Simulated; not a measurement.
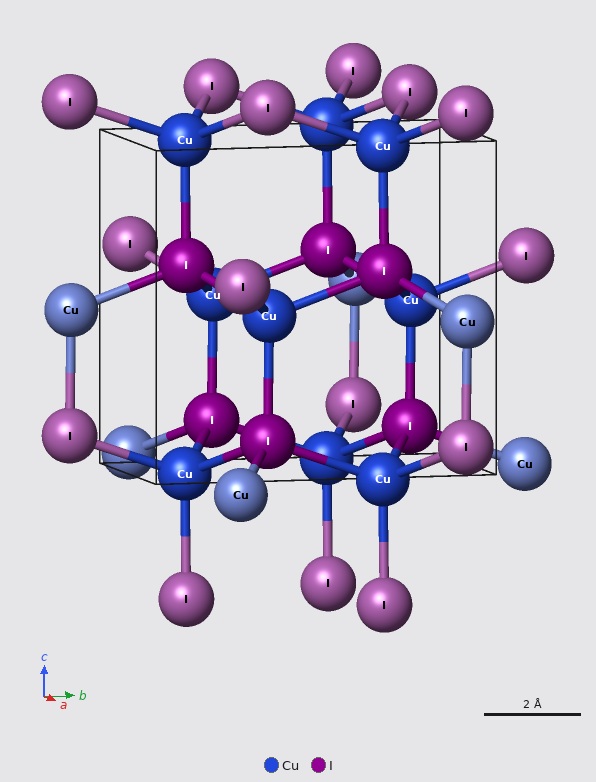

The structure (ball-and-stick view of the cell 2 times as large as that of the calculation, set on its symmetry axes, seen slightly off an axis; neighbours outside the cell are drawn fainter).

# Run report: CuI, band-structure calculation (part 1 of 2)

System: CuI (Cmc2₁, 4 atoms in the cell).
Method: DFT, HSE06, plane waves, PAW, no spin polarisation (unnamed code).

The structure derives from an entry of the Crystallography Open Database. The geometry comes from this level: r2SCAN (a point of a series of strains). It belongs to a series of runs on one base structure; here: uniaxial_x strain +3.8%.

## The program's output
```
Warning: output.stress: scf.convergence.dr2_threshold = 1e-7 eV (the SCF's general default) is looser than the 4e-10 eV advised for a printed stress (1e-10 eV for each atom of the cell: 4). What an SCF threshold leaves in a stress goes as its square root, and in the free energy as the threshold itself, and one threshold admits the most on a small cell: of the crystals measured, under no hybrid functional and no lock of the moments, on runs that ended without the residual-converged pass, on stresses that held no estimate of that error, the worst erred by over 100 MPa in a component at 1e-7 eV an atom and by under 5 at 1e-10. Set scf.convergence.dr2_threshold to 4e-10 eV or tighter. The threshold is an SCF's pass mark: one that does not reach it within its budget of iterations ends unconverged, or closes short of it on a stop that the run arms, and scf.convergence.dr2_threshold's page says what that costs each kind of run
Warning: output.stress: scf.exx.energy_threshold = 1e-6 eV is looser than the 4e-8 eV advised for a stress under a hybrid functional (1e-8 eV for each atom of the cell: 4). Every SCF of the exchange loop can meet its threshold on dr2 while the loop round them stops early: no threshold on dr2 bounds what that leaves in the stress. Set scf.exx.energy_threshold to 4e-8 eV or tighter. The threshold is the loop's pass mark: a loop that does not reach it within its budget of cycles ends unconverged, and scf.exx.energy_threshold's page has the law
scf.n_extra_bands = 5 over 36 filled bands (N_el = 72.0): the run solves 41 bands
Engine: dft, x86_64-unknown-linux-gnu
Pseudopotentials: kind: paw
Pseudopotential: Cu, paw, valence charge 19, recommended cutoff 420 eV (normal), Cu.paw
Pseudopotential: I, paw, valence charge 17, recommended cutoff 420 eV (normal), I.paw
Functional definition: HSE06
  parameter a = 0.25
  parameter omega = 0.11/bohr
  exchange = pbe_x - a*pbe_x_sr(omega) + a*exact_x_sr(omega)
  correlation = pbe_c
davidson cushion auto → on  (no smearing: the cushion is to keep the highest requested band from converging to the state above it; pin scf.eigensolver.cushion to override)
Crystal: 4 atoms, lattice volume = 113.480 Å³
Basis set: ecut = 420 eV, 2233 PW (Γ), exchange–correlation on 60×60×96 points (8 copies of the dense FFT grid, shifted against one another)
Bands: 41, of which v1, the nominal top of the filled ones, is band 36 counted from 1 (35 counted from 0)
Symmetry: 4 space group operations
Space group: Cmc21 (ITA 36), of the structure as read, at distance tolerance 4.8e-5 Å
k-points: 39 of 144 (time reversal used)
Non-local potential: Cu, projectors of the file, l = 0: 3, l = 1: 2, l = 2: 3, l = 3: 1
Non-local potential: I, projectors of the file, l = 0: 2, l = 1: 2, l = 2: 2, l = 3: 2
PAW form: soft (Blöchl's): semilocal exchange-correlation on the pseudo side does not see the compensation charge
PAW frozen core: Cu, regenerated for the run's functional, and the local potential with it (the file was generated under x = pbe(κ = 0.804, μ = 0.2195149727645171), c = pbe(β = 0.06672455060314922))
PAW frozen core: I, regenerated for the run's functional, and the local potential with it (the file was generated under x = pbe(κ = 0.804, μ = 0.2195149727645171), c = pbe(β = 0.06672455060314922))
PAW one-centre angular grid: Cu, 590 points (default); XC on 64 Gauss nodes
PAW one-centre angular grid: I, 590 points (default); XC on 96 Gauss nodes
Initial density: superposition of atomic densities (neutral atoms: chi_scale 0, normalization atom), corrected by the library's trained network
Initial wavefunctions: pseudopotential atomic-orbital guess
Functional: x = pbe(κ = 0.804, μ = 0.2195149727645171), c = pbe(β = 0.06672455060314922), warm-up for x = pbe(κ = 0.804, μ = 0.2195149727645171) + 0.25 (exact − pbe) at short range (hse, ω = 0.20786987370883472 Å⁻¹), c = pbe(β = 0.06672455060314922); HSE06 as pw.x's `hse` composes it (authors' and Libxc's form: `xc: wpbeh`)
SCF iter   1: F=—  HF=-28276.709477 eV  |F-HF|=—  |Δ(HF+E_count)|=         —  Δρ=7.47e-4  dr2=9.27e-4  ethr=1.77e-3  ⟨swp⟩=8.5  Hψ=7287  notcnv=0
preconditioner: auto → none  [insulator: Δε(μ)=1.104 eV  Ē_g=7.865 eV  n_scr=34 (ndim 8)  ℏωp=20.9 eV  f_vac=0.183]
SCF iter   2: F=-28276.710114 eV  HF=-28276.710152 eV  |F-HF|=3.75e-5  |Δ(HF+E_count)|=   6.75e-4  Δρ=3.68e-4  dr2=1.03e-4  ethr=1.29e-6  ⟨swp⟩=5.5  Hψ=6399  notcnv=0
SCF 1 stopped early in 2 iterations: F = -28276.710114 eV  dr2 = 1.03e-4
  greatest PAW one-centre occupation: 1.000 electrons in one spin orbital (limit 2), on the Cu atom at site 1 (counted from 0), in its partial waves of l = 0
Initial density: handed on by an earlier stage of this run
Initial wavefunctions: those handed on with the density
Functional: x = pbe(κ = 0.804, μ = 0.2195149727645171) + 0.25 (exact − pbe) at short range (hse, ω = 0.20786987370883472 Å⁻¹), c = pbe(β = 0.06672455060314922); HSE06 as pw.x's `hse` composes it (authors' and Libxc's form: `xc: wpbeh`)
Exchange kernel: α = 0.2500, screened, ω = 0.2079 Å⁻¹, Wigner–Seitz truncation, v(0) = 1046.8835 eV·Å³, q-mesh 6×6×4, nearest image of the exchange supercell L = 25.73 Å, pair-density grid 20×20×32, without the augmentation charges, whose exchange is taken in its separable form by FFT convolution over the k-point mesh (sized by the pseudopotential files, 27×25×48 at the most), smooth part of the exact exchange by density-matrix convolution
Frozen-core exchange: fock
SCF iter   1: F=—  HF=-28285.014508 eV  |F-HF|=—  |Δ(HF+E_count)|=         —  Δρ=3.14e-2  dr2=7.53e-1  ethr=1.43e-6  ⟨swp⟩=7.4  Hψ=8212  notcnv=0
preconditioner: auto → none  [insulator: Δε(μ)=2.822 eV  Ē_g=10.006 eV  n_scr=34 (ndim 8)  ℏωp=20.9 eV  f_vac=0.182]
SCF iter   2: F=—  HF=-28285.026035 eV  |F-HF|=—  |Δ(HF+E_count)|=   1.15e-2  Δρ=2.55e-2  dr2=5.25e-1  ethr=1.43e-6  ⟨swp⟩=6.0  Hψ=7144  notcnv=0
SCF iter   3: F=—  HF=-28284.858556 eV  |F-HF|=—  |Δ(HF+E_count)|=   1.67e-1  Δρ=5.50e-3  dr2=2.56e-2  ethr=1.43e-6  ⟨swp⟩=5.5  Hψ=6639  notcnv=0
SCF iter   4: F=—  HF=-28284.887081 eV  |F-HF|=—  |Δ(HF+E_count)|=   2.85e-2  Δρ=3.05e-3  dr2=6.80e-3  ethr=1.43e-6  ⟨swp⟩=4.0  Hψ=5884  notcnv=0
iter 5 solved again at ethr=3.26e-8 eV; its pass at ethr=1.43e-6 eV (dr2=2.34e-5 eV) is discarded
SCF iter   5: F=—  HF=-28284.885705 eV  |F-HF|=—  |Δ(HF+E_count)|=   1.38e-3  Δρ=1.61e-4  dr2=9.47e-5  ethr=3.26e-8  ⟨swp⟩=2.1  Hψ=8818  notcnv=0
SCF iter   6: F=—  HF=-28284.886283 eV  |F-HF|=—  |Δ(HF+E_count)|=   5.78e-4  Δρ=1.89e-4  dr2=6.02e-5  ethr=3.26e-8  ⟨swp⟩=4.3  Hψ=5752  notcnv=0
SCF iter   7: F=-28284.886262 eV  HF=-28284.886262 eV  |F-HF|=2.28e-7  |Δ(HF+E_count)|=   2.05e-5  Δρ=2.80e-5  dr2=2.84e-6  ethr=3.26e-8  ⟨swp⟩=4.0  Hψ=4570  notcnv=0
SCF 2 stopped early in 7 iterations: F = -28284.886262 eV  dr2 = 2.84e-6
  Residual-converged pass: ⟨swp⟩=4.0  Hψ=5278  notcnv=0  max |occ|·‖R‖ = 6.2e-6 eV (tolerance 6.7e-6 eV)  dr2=2.82e-6  dr2_onsite=1.95e-7  max |Δocc| = 0.0e0
  greatest PAW one-centre occupation: 1.000 electrons in one spin orbital (limit 2), on the Cu atom at site 1 (counted from 0), in its partial waves of l = 1
hybrid outer 1: dexx = +3.530e-2 eV, tail = 2.32e-4 eV
Exchange kernel: α = 0.2500, screened, ω = 0.2079 Å⁻¹, Wigner–Seitz truncation, v(0) = 1046.8835 eV·Å³, q-mesh 6×6×4, nearest image of the exchange supercell L = 25.73 Å, pair-density grid 20×20×32, without the augmentation charges, whose exchange is taken in its separable form by FFT convolution over the k-point mesh (sized by the pseudopotential files, 27×25×48 at the most), smooth part of the exact exchange by density-matrix convolution
Frozen-core exchange: fock
SCF iter   1: F=—  HF=-28284.885779 eV  |F-HF|=—  |Δ(HF+E_count)|=         —  Δρ=1.13e-4  dr2=6.52e-6  ethr=1.61e-6  ⟨swp⟩=3.1  Hψ=3769  notcnv=0
preconditioner: auto → none  [insulator: Δε(μ)=2.616 eV  Ē_g=9.655 eV  n_scr=34 (ndim 8)  ℏωp=20.9 eV  f_vac=0.190]
SCF iter   2: F=—  HF=-28284.885782 eV  |F-HF|=—  |Δ(HF+E_count)|=   2.65e-6  Δρ=2.43e-5  dr2=5.34e-7  ethr=8.55e-9  ⟨swp⟩=4.0  Hψ=5785  notcnv=0
SCF iter   3: F=—  HF=-28284.885783 eV  |F-HF|=—  |Δ(HF+E_count)|=   1.56e-6  Δρ=7.77e-6  dr2=1.30e-7  ethr=4.15e-10  ⟨swp⟩=4.7  Hψ=4917  notcnv=0  defer=3
SCF iter   4: F=—  HF=-28284.885783 eV  |F-HF|=—  |Δ(HF+E_count)|=   3.42e-8  Δρ=1.89e-6  dr2=9.07e-9  ethr=1.36e-10  ⟨swp⟩=3.0  Hψ=4009  notcnv=0
SCF iter   5: F=—  HF=-28284.885783 eV  |F-HF|=—  |Δ(HF+E_count)|=   3.15e-8  Δρ=2.97e-6  dr2=7.55e-9  ethr=5.71e-12  ⟨swp⟩=5.5  Hψ=5046  notcnv=0  defer=11
SCF iter   6: F=-28284.885783 eV  HF=-28284.885783 eV  |F-HF|=4.29e-10  |Δ(HF+E_count)|=   3.67e-9  Δρ=5.39e-7  dr2=3.12e-10  ethr=5.71e-12  ⟨swp⟩=3.4  Hψ=4733  notcnv=0
SCF 3 converged in 6 iterations: F = -28284.885783 eV  dr2 = 3.12e-10
  Residual-converged pass: ⟨swp⟩=3.0  Hψ=3840  notcnv=0  max |occ|·‖R‖ = 6.0e-7 eV (tolerance 6.3e-7 eV)  dr2=3.07e-10  dr2_onsite=2.47e-10  max |Δocc| = 0.0e0
hybrid outer 2: dexx = +1.770e-6 eV, tail = 1.27e-7 eV, Δε = 6.04e-3 eV (about 2.15e-4 eV left of the loop's levels), ΔF = 3.17e-3 eV/Å (tail 1.46e-3)
Exchange kernel: α = 0.2500, screened, ω = 0.2079 Å⁻¹, Wigner–Seitz truncation, v(0) = 1046.8835 eV·Å³, q-mesh 6×6×4, nearest image of the exchange supercell L = 25.73 Å, pair-density grid 20×20×32, without the augmentation charges, whose exchange is taken in its separable form by FFT convolution over the k-point mesh (sized by the pseudopotential files, 27×25×48 at the most), smooth part of the exact exchange by density-matrix convolution
Frozen-core exchange: fock
SCF iter   1: F=—  HF=-28284.885783 eV  |F-HF|=—  |Δ(HF+E_count)|=         —  Δρ=4.55e-6  dr2=1.59e-8  ethr=8.85e-10  ⟨swp⟩=4.4  Hψ=3824  notcnv=0
preconditioner: auto → none  [insulator: Δε(μ)=2.617 eV  Ē_g=9.656 eV  n_scr=34 (ndim 8)  ℏωp=20.9 eV  f_vac=0.190]
SCF iter   2: F=-28284.885783 eV  HF=-28284.885783 eV  |F-HF|=2.66e-10  |Δ(HF+E_count)|=   3.07e-9  Δρ=9.01e-7  dr2=1.14e-9  ethr=2.00e-11  ⟨swp⟩=3.2  Hψ=4250  notcnv=0
SCF 4 converged in 2 iterations: F = -28284.885783 eV  dr2 = 1.14e-9
  Residual-converged pass: ⟨swp⟩=3.0  Hψ=4745  notcnv=0  max |occ|·‖R‖ = 7.1e-7 eV (tolerance 8.8e-7 eV)  dr2=1.20e-9  dr2_onsite=5.65e-10  max |Δocc| = 0.0e0
  greatest PAW one-centre occupation: 1.000 electrons in one spin orbital (limit 2), on the Cu atom at site 0 (counted from 0), in its partial waves of l = 1
```

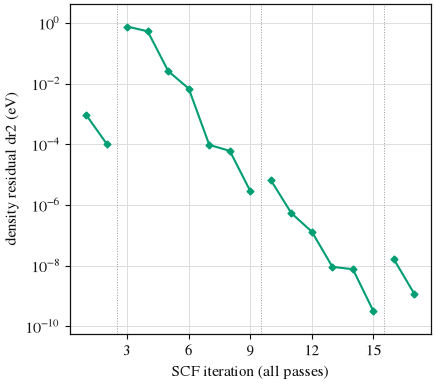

Convergence of the self-consistent field: density residual dr2 against the SCF iteration. The run starts with a semilocal functional; after that each stretch between dotted lines is one SCF of the hybrid functional between two exact rebuilds of the exchange operator by the outer loop. Early passes are stopped at a loose threshold. The passes take 2, 7, 6 and 2 iterations.

```
hybrid outer 3: dexx = +3.068e-9 eV, tail = 3.49e-9 eV, Δε = 2.11e-4 eV (about 5.18e-5 eV left of the loop's levels), ΔF = 6.19e-5 eV/Å (tail 1.05e-4)
NSCF: frozen V_eff on 6 k-points
hybrid SCF converged: 3 outer / 15 inner (+2 warm-up), last move |dexx| = 3.07e-9 eV, tail = 3.49e-9 eV
Stability not checked: this state was not tested for a lower state beside it, because the functional holds exact exchange (a hybrid, or Hartree-Fock), whose exchange loop this test does not read (fock_operator; see scf.lower_state_search)
Free energy (F): -28284.885783 eV
Frozen-core exchange: fock
Harris-Foulkes:  -28284.885783 eV  (|F-HF|=2.66e-10)
Internal energy: -28284.885783 eV  (E = F + TS)
E sigma→0 (E₀):  -28284.885783 eV
Fermi energy:    6.924822 eV
--- Per-component energies (eV) ---
  E_band       = -1935.490278
  E_kinetic    = 979.537967
  E_local      = -15407.743282  (includes V_loc(G=0)·N_el)
  E_nonlocal   = 649.507760
  E_hartree    = 7182.462780
  E_xc         = -345.396452
  E_vxc        = -383.605611  (∫ρ·V_xc dr)
  E_exx        = -319.609907  (= α·E_x^exact, valence–valence)
  E_paw        = -12775.787781  (= ΣΔE_a)
  E_vpaw       = -1498.890435  (= ΣTr[D̂ρ^β])
  E_aug_tail   = 0.000554  (compensation charges beyond the density's cutoff)
  E_ewald      = -8246.691853
  E_core_change = -1.165574  (= ΣΔE_core)
  E_smearing   = -0.000000  (= −TS)
  E_closure    = 0.000004  (closes the sum)
  Σ components = -28284.885783   (vs F -28284.885783, Δ=0.00e0)
```
